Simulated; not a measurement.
Si$_{23}$NiC$_{24}$ (cell with a defect)

```
CELL_PARAMETERS angstrom
-6.18387 0.00000 -5.07429
3.09194 5.35539 -5.07429
3.09194 -5.35539 -5.07429
ATOMIC_POSITIONS crystal
Ni 0.66779 0.33445 0.50112
Si 0.33378 0.00045 0.16712
Si 0.50040 0.16588 0.83330
Si 0.99997 0.16706 0.33255
Si 0.49922 0.66663 0.33373
Si 0.16716 0.33385 0.99995
Si 0.83280 0.99926 0.66721
Si 0.66718 0.83329 0.00049
Si 0.33260 0.50054 0.66613
Si 0.16662 0.83383 0.50051
Si 0.83388 0.49946 0.16593
Si 0.99987 0.66654 0.83321
Si 0.33320 0.16765 0.50185
Si 0.00050 0.83318 0.16657
Si 0.16651 0.99990 0.83383
Si 0.66852 0.99986 0.33432
Si 0.16679 0.50028 0.33321
Si 0.83361 0.16655 0.00012
Si 0.49988 0.83346 0.66694
Si 0.33324 0.66717 0.99985
Si 0.99977 0.33298 0.66675
Si 0.83341 0.66644 0.49964
Si 0.50098 0.33518 0.16653
Si 0.66631 0.50008 0.83311
C 0.53837 0.20503 0.37170
C 0.20848 0.87514 0.04181
C 0.37440 0.04114 0.70891
C 0.87558 0.04107 0.20781
C 0.37448 0.54224 0.20774
C 0.04164 0.20807 0.87519
C 0.70806 0.87406 0.54209
C 0.54140 0.70852 0.87497
C 0.20740 0.37542 0.54139
C 0.04185 0.70830 0.37473
C 0.70876 0.37472 0.04073
C 0.87451 0.54118 0.70784
C 0.53515 0.37583 0.71578
C 0.20894 0.04140 0.37495
C 0.37474 0.20828 0.04228
C 0.88245 0.20182 0.54250
C 0.37435 0.70859 0.54160
C 0.04192 0.37493 0.20768
C 0.70826 0.04102 0.87525
C 0.54162 0.87561 0.20807
C 0.20737 0.54210 0.87505
C 0.04172 0.87403 0.70877
C 0.70917 0.54912 0.36849
C 0.87544 0.70839 0.04070
```

Spin-polarised.

Method: DFT PBE, scalar-relativistic, plane waves, PAW.

The density is the valence pseudo-density of a PAW calculation; it isn't the true density close to the nuclei.

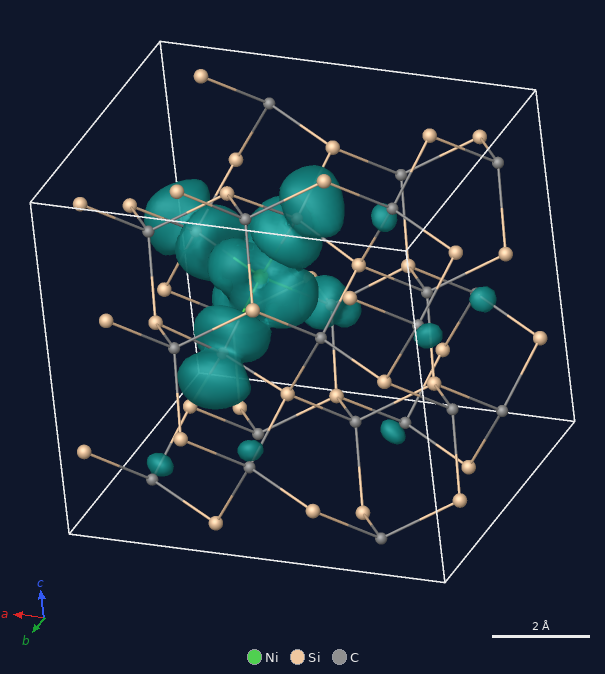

Figure 1. Isosurface of the spin density (up minus down) at +0.02 e/Å³ (teal), seen at an oblique angle. Sticks mark near contacts.

> Where is the spin, and how is it ordered?

The spin density sits on Ni: +0.8 μB in one cell of 48 atoms, with smaller moments on C (up to +0.11 μB): with much of the spin spread outside that site. The cell of the calculation (48 atoms) carries 2.0 μB of net spin moment.

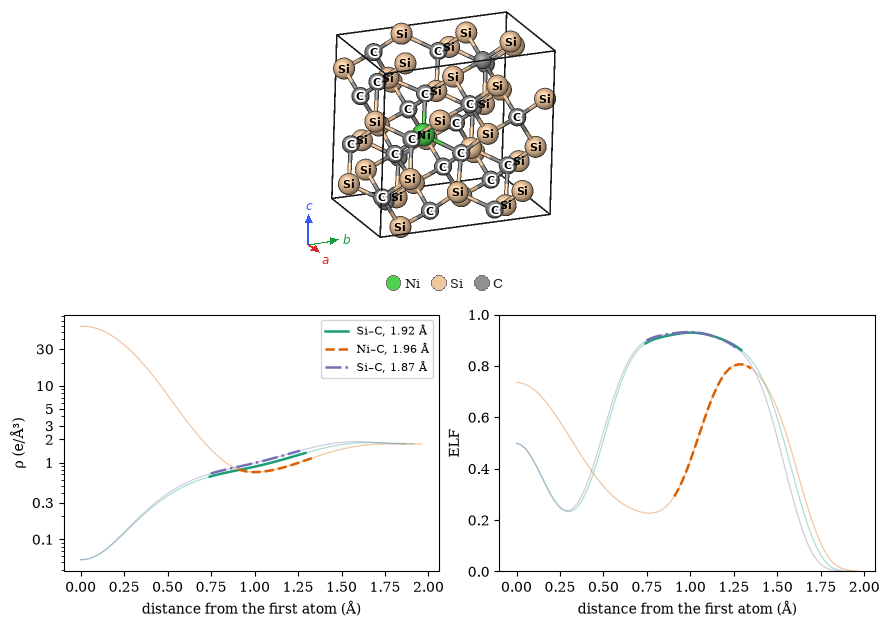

Figure 2. Valence pseudo-density and ELF along straight lines between neighbouring atoms. Thin, pale parts lie inside the atomic spheres. The structure is drawn too.

> What can be read from the curves?

Si–C (1.92 Å): ρ at the midpoint is about 0.84 e/Å³; the ELF peaks at about 0.95 between the atoms; localised, covalent bonding.
Ni–C (1.96 Å): ρ is about 0.75 e/Å³ halfway; the ELF peaks at about 0.80 in the valence shell of C, 0.7 Å from its nucleus, and is about 0.40 at the midpoint.
Si–C (1.87 Å): the density is about 0.91 e/Å³ at the midpoint; the ELF peaks at about 0.95 between the atoms: a shared electron pair.

Run time: the PBE relaxation behind this (48 atoms in its input) needed 53 s of wall time on 4 threads (processor not recorded). The command was `dft run input.yaml --threads 4 --pin off --max-ram 6144MiB --backend cpu --events-out ev --progress --plain --runs-dir out`. The program was a development build.
